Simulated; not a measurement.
# La2O3: single-point calculation

- system: La2O3 (5 atoms in the cell)
- method: DFT, PBE, plane waves, PAW, spin-orbit coupling

The structure derives from an entry of the Crystallography Open Database. Some settings of this run were made unusual or wrong on purpose. Figures and captions count atoms from 1; the log counts them from 0 in places.

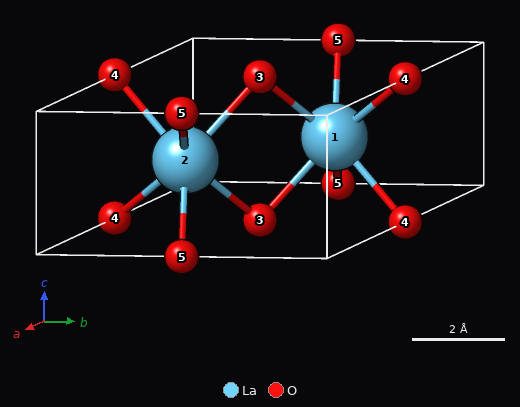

*The input geometry (ball-and-stick view of the cell of the calculation, seen at an oblique angle; atoms are numbered from 1 in the order of the input).*

Near neighbours in the crystal (not all of them lie inside the picture): La has 6 O at 2.47 Å; O has 4 La at 2.47 Å.

### Input
```yaml
crystal:
  lattice:
    - [6.371327802067, -2.886736303949e-11, 0.0]
    - [-3.185663901009, 5.517731732443, 0.0]
    - [0.0, 0.0, 3.2866216661]
  atoms:
    - { symbol: La, position: [0.3333333333333, 0.6666666666667, 0.4997241666] }
    - { symbol: La, position: [0.6666666666667, 0.3333333333333, 0.5002758334] }
    - { symbol: O, position: [0.5, 0.5, 0.0] }
    - { symbol: O, position: [0.5, 0.0, 0.0] }
    - { symbol: O, position: [0.0, 0.5, 0.0] }
basis:
  ecutwfc: 420
  ecutrho_ratio: 4
kpoints:
  mp_grid: { grid: [4, 4, 8] }
hamiltonian:
  xc: pbe
scf:
  occupations: { method: fermi_dirac, width: 1.0 }
  max_iter: 80
output:
  forces: true
  stress: true
magnetization:
  noncollinear: true
  spin_orbit: true
```

Launch command:
```bash
dft run input.yaml --threads 4 --pin off --max-ram 8192MiB --backend cpu --events-out ev --progress --plain --runs-dir out
```

### Output
```
band count auto-derived: 88 (N_el = 40.0; filled up to band 40; 50 by the electrons, moments and atoms)
Engine: dft, x86_64-unknown-linux-gnu
Pseudopotentials: kind: paw_fr
Pseudopotential: La, paw_fr, valence charge 11, recommended cutoff 420 eV (normal), La.paw#standard-fr
Pseudopotential: O, paw_fr, valence charge 6, recommended cutoff 420 eV (normal), O.paw#standard-fr
Functional definition: PBE
  parameter kappa = 0.804
  parameter beta = 0.06672455060314922
  exchange = pbe_x(kappa = kappa, mu = beta*pi^2/3)
  correlation = pbe_c(beta = beta)
non-collinear run that drives no moment, with spin-orbit: no starting moment large enough to seed its density (crystal.atoms[].spin), no starting occupations that ask for one, no magnetisation constraint and no magnetic field, so the semilocal B_xc is pinned to zero
Crystal: 5 atoms, lattice volume = 115.542 Å³
Basis set: ecut = 420 eV, 2279 PW (Γ), exchange–correlation on 90×90×48 points (8 copies of the dense FFT grid, shifted against one another)
Bands: 88, of which v1, the nominal top of the filled ones, is band 40 counted from 1 (39 counted from 0)
Symmetry: 12 space group operations + 12 with time reversal
Magnetic group: BNS 164.86 (UNI 1316), of the structure as read, at distance tolerance 4.9e-5 Å
k-points: 23 of 128
Projection manifold: j_resolved (fully-relativistic pseudo-atomic orbitals)
Non-local potential: La, projectors of the file, l = 0: 3, l = 1: 4, l = 2: 4, l = 3: 6
Non-local potential: O, projectors of the file, l = 0: 2, l = 1: 4, l = 2: 2
PAW form: soft (Blöchl's): semilocal exchange-correlation on the pseudo side does not see the compensation charge
PAW one-centre angular grid: La, 590 points (default); XC on 64 Gauss nodes
PAW one-centre angular grid: O, 110 points (default); XC on 64 Gauss nodes
Initial density: superposition of atomic densities (chi_scale 0.1, normalization cell, long waves kept (reshape's long-wave potential 0.00 eV rms))
Initial wavefunctions: pseudopotential atomic-orbital guess
Functional: x = pbe(κ = 0.804, μ = 0.2195149727645171), c = pbe(β = 0.06672455060314922)
SCF iter   1: F=—  HF=-14227.737308 eV  |F-HF|=—  |Δ(HF+E_count)|=         —  Δρ=1.33e-1  dr2=2.98e1  dr2_m=0.00e0 (ungated)  ethr=3.10e-3  |M|=0.00e0 ∫|m|=0.00e0 μB  |m|>n=0.0e0 m-floor=0.0e0 τ_xc=0.0e0  β_m=0.30  ⟨swp⟩=5.1  Hψ=4504  notcnv=0
preconditioner: auto → Kerker (q_TF=auto, 2.286 Å⁻¹)  [metal: Δε(μ)=0.948 eV  Ē_g=13.028 eV  σ=1.000 eV  W_gap=0.23  n_scr=32 (ndim 8)  ℏωp=20.7 eV  f_vac=0.103  D(μ)=3.90/eV (n_scr^D=32)]
spin=Noncollinear: Kerker preconditioning applied to the charge; magnetization (m_x, m_y, m_z) channels mix plain (no charge-response kernel on spin).
SCF iter   2: F=—  HF=-14224.615781 eV  |F-HF|=—  |Δ(HF+E_count)|=    3.12e0  Δρ=3.77e-2  dr2=3.25e0  dr2_m=0.00e0 (ungated)  ethr=3.10e-3  |M|=0.00e0 ∫|m|=0.00e0 μB  |m|>n=0.0e0 m-floor=0.0e0 τ_xc=0.0e0  β_m=0.29  ⟨swp⟩=2.0  Hψ=2185  notcnv=0
preconditioner: auto → Resta (q_TF=auto, 2.286 Å⁻¹)  ε∞=3.0  [insulator: Δε(μ)=2.548 eV  Ē_g=14.620 eV  σ=1.000 eV  W_gap=0.51  n_scr=32 (ndim 8)  ℏωp=20.7 eV  f_vac=0.096  D(μ)=1.34/eV (n_scr^D=6)  ε∞_Penn≈3.0]
spin=Noncollinear: Resta preconditioning applied to the charge; magnetization (m_x, m_y, m_z) channels mix plain (no charge-response kernel on spin).
SCF iter   3: F=—  HF=-14224.122136 eV  |F-HF|=—  |Δ(HF+E_count)|=   4.94e-1  Δρ=2.14e-2  dr2=1.56e0  dr2_m=0.00e0 (ungated)  ethr=3.10e-3  |M|=0.00e0 ∫|m|=0.00e0 μB  |m|>n=0.0e0 m-floor=0.0e0 τ_xc=0.0e0  β_m=0.61  ⟨swp⟩=2.3  Hψ=1269  notcnv=0
SCF iter   4: F=—  HF=-14223.669801 eV  |F-HF|=—  |Δ(HF+E_count)|=   4.52e-1  Δρ=6.58e-3  dr2=1.86e-1  dr2_m=0.00e0 (ungated)  ethr=3.10e-3  |M|=0.00e0 ∫|m|=0.00e0 μB  |m|>n=0.0e0 m-floor=0.0e0 τ_xc=0.0e0  β_m=0.61  ⟨swp⟩=10.7  Hψ=10156  notcnv=0
automatic band count: the SCF goes on with 136 bands, as 88 were too few: the levels above may hold too much charge
SCF iter   5: F=—  HF=-14223.626455 eV  |F-HF|=—  |Δ(HF+E_count)|=   4.33e-2  Δρ=3.97e-3  dr2=2.36e-2  dr2_m=0.00e0 (ungated)  ethr=4.66e-4  |M|=0.00e0 ∫|m|=0.00e0 μB  |m|>n=0.0e0 m-floor=0.0e0 τ_xc=0.0e0  β_m=0.81  ⟨swp⟩=1.0  Hψ=1818  notcnv=0
SCF iter   6: F=—  HF=-14223.632176 eV  |F-HF|=—  |Δ(HF+E_count)|=   5.72e-3  Δρ=7.37e-4  dr2=1.53e-3  dr2_m=0.00e0 (ungated)  ethr=5.89e-5  |M|=0.00e0 ∫|m|=0.00e0 μB  |m|>n=0.0e0 m-floor=0.0e0 τ_xc=0.0e0  β_m=0.90  ⟨swp⟩=1.4  Hψ=1636  notcnv=0
SCF iter   7: F=—  HF=-14223.634103 eV  |F-HF|=—  |Δ(HF+E_count)|=   1.93e-3  Δρ=3.99e-4  dr2=2.44e-4  dr2_m=0.00e0 (ungated)  ethr=3.82e-6  |M|=0.00e0 ∫|m|=0.00e0 μB  |m|>n=0.0e0 m-floor=0.0e0 τ_xc=0.0e0  β_m=0.95  ⟨swp⟩=2.0  Hψ=2375  notcnv=0
SCF iter   8: F=—  HF=-14223.634316 eV  |F-HF|=—  |Δ(HF+E_count)|=   2.13e-4  Δρ=1.10e-4  dr2=1.82e-5  dr2_m=0.00e0 (ungated)  ethr=6.10e-7  |M|=0.00e0 ∫|m|=0.00e0 μB  |m|>n=0.0e0 m-floor=0.0e0 τ_xc=0.0e0  β_m=0.98  ⟨swp⟩=2.2  Hψ=2369  notcnv=0
SCF iter   9: F=—  HF=-14223.634308 eV  |F-HF|=—  |Δ(HF+E_count)|=   7.84e-6  Δρ=1.34e-5  dr2=3.47e-7  dr2_m=0.00e0 (ungated)  ethr=4.55e-8  |M|=0.00e0 ∫|m|=0.00e0 μB  |m|>n=0.0e0 m-floor=0.0e0 τ_xc=0.0e0  β_m=0.99  ⟨swp⟩=2.0  Hψ=2493  notcnv=0
SCF iter  10: F=-14223.634310 eV  HF=-14223.634310 eV  |F-HF|=5.29e-8  |Δ(HF+E_count)|=   1.32e-6  Δρ=3.42e-6  dr2=2.00e-8  dr2_m=0.00e0 (ungated)  ethr=2.50e-10  |M|=0.00e0 ∫|m|=0.00e0 μB  |m|>n=0.0e0 m-floor=0.0e0 τ_xc=0.0e0  ⟨swp⟩=4.0  Hψ=3431  notcnv=0
SCF 1 converged in 10 iterations: F = -14223.634310 eV  dr2 = 2.00e-8
  greatest PAW one-centre occupation: 0.969 electrons in one spin orbital (limit 2), on the La atom at site 1 (counted from 0), in its partial waves of l = 0
```

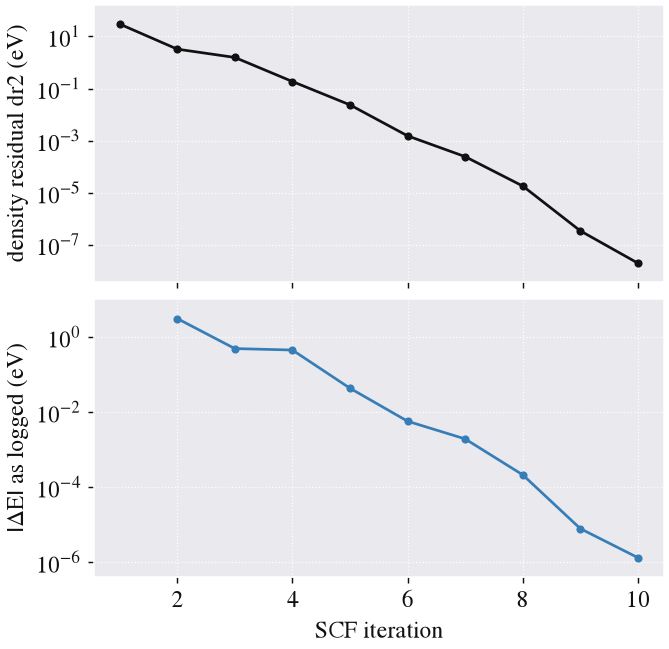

*Convergence of the self-consistent field: density residual dr2 and size of the energy change against the SCF iteration.*

The residual falls at every step.

```
SCF converged after 10 iterations
Magnetization: |M| = 0.0000 μB,  M = (+0.0000, +0.0000, +0.0000) μB
Absolute magnetization: 0.0000 μB (∫|m|)
  site 0: m = (+0.0000, +0.0000, +0.0000) μB, |m| = 0.0000 μB  (R = 1.02 Å)
  site 1: m = (+0.0000, +0.0000, +0.0000) μB, |m| = 0.0000 μB  (R = 1.02 Å)
  site 2: m = (+0.0000, +0.0000, +0.0000) μB, |m| = 0.0000 μB  (R = 1.02 Å)
  site 3: m = (+0.0000, +0.0000, +0.0000) μB, |m| = 0.0000 μB  (R = 1.02 Å)
  site 4: m = (+0.0000, +0.0000, +0.0000) μB, |m| = 0.0000 μB  (R = 1.02 Å)
Free energy (F): -14223.634310 eV
Harris-Foulkes:  -14223.634310 eV  (|F-HF|=5.29e-8)
Internal energy: -14216.990486 eV  (E = F + TS)
E sigma→0 (E₀):  -14220.312398 eV
Entropy (-TS):   -6.643824 eV (-1328.765 meV/atom)
Fermi energy:    7.078282 eV
--- Per-component energies (eV) ---
  E_band       = -180.489085
  E_kinetic    = 908.887334
  E_local      = -2817.269186  (includes V_loc(G=0)·N_el)
  E_nonlocal   = 349.261564
  E_hartree    = 1098.623621
  E_xc         = -498.606175
  E_vxc        = -575.656975  (∫ρ·V_xc dr)
  E_paw        = -11324.837173  (= ΣΔE_a)
  E_vpaw       = -242.963194  (= ΣTr[D̂ρ^β])
  E_aug_tail   = 0.007167  (compensation charges beyond the density's cutoff)
  E_ewald      = -1933.057637
  E_smearing   = -6.643824  (= −TS)
  E_closure    = 0.000000  (closes the sum)
  Σ components = -14223.634310   (vs F -14223.634310, Δ=0.00e0)
--- Forces (eV/Å), atoms counted from 1 ---
  atom   1  La    -0.00000000    -0.00000000     0.00385068
  atom   2  La    -0.00000000     0.00000000    -0.00385068
  atom   3  O      0.00000000     0.00000000    -0.00000000
  atom   4  O     -0.00000000    -0.00000000     0.00000000
  atom   5  O      0.00000000     0.00000000    -0.00000000
  max |Σ_I F_I| component: 4.34e-19 eV/Å
--- Stress (GPa, compression-positive) ---
        3.564437       0.000000      -0.000000
        0.000000       3.564437      -0.000000
       -0.000000      -0.000000       6.628257
  P = ⅓ Tr σ = 4.5857 GPa (45.857 kbar)
```

### Outcome

```tsv
quantity	value
outcome	converged
space group (tolerance 0.01 Å)	P6/mmm (191)
electrons treated	40
free energy	−14223.6343 eV
Fermi energy	7.078 eV
net moment of the cell	0.00 μB
integrated absolute moment	0.00 μB
pressure	4.59 GPa
largest force (length of the vector)	0.004 eV/Å
hardware	4 threads of AMD EPYC (Zen 3), 64 GiB of memory available, shared host
wall time	13 s (CPU time 52 s)
peak memory	1.4 GiB
```

The input was spoiled on purpose: a smearing of electronvolts (`scf.occupations`). So wide a smearing fills empty bands and washes out gaps and moments. The program still converged, but the numbers can't be taken as results for the intended system.
